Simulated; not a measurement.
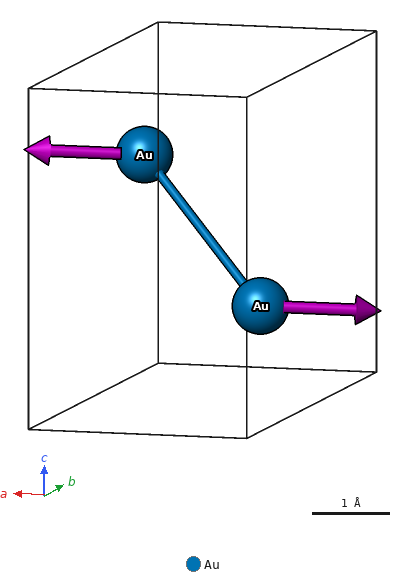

The lowest optical mode of crystalline Au, space group P6₃/mmc (No. 194), at the zone centre. The purple arrows are the displacements of the atoms (eigenvector over the root of the mass), of arbitrary overall length and sign. A ball-and-stick model of the conventional cell, seen from a free direction. Lengths and directions refer to the drawn axes.

Level of theory: DFT PBEsol, scalar-relativistic, plane waves, PAW. Set-up: plane-wave cutoff 420 eV; k-point mesh 16 × 16 × 10; occupations fermi dirac; smearing width 0.15 eV; no spin polarisation.

The frequencies depend somewhat on the k-mesh and the smearing.

Question: Is the structure stable against all modes at this point?

Answer: Yes: this softest mode has a real frequency, and so have all others here. That speaks for this wave vector alone: the rest of the zone isn't judged here. This is the E₂g mode (doubly degenerate; one member of the set is drawn) at 40 cm⁻¹, the lowest optical level, Raman-active by symmetry. All motion is along a; atoms of one kind move against one another, with no net shift of their sublattice.

A run of the PBEsol phonon calculation behind this took 84 s (wall time) on one thread of AMD EPYC 7R13 (Zen 3), with a peak memory of 1.1 GiB. Command: `dft run input.yaml --threads 1 --pin off --max-ram 3072MiB --backend cpu --events-out ev --progress --plain --runs-dir out`. The host was shared, and the program was a development build.
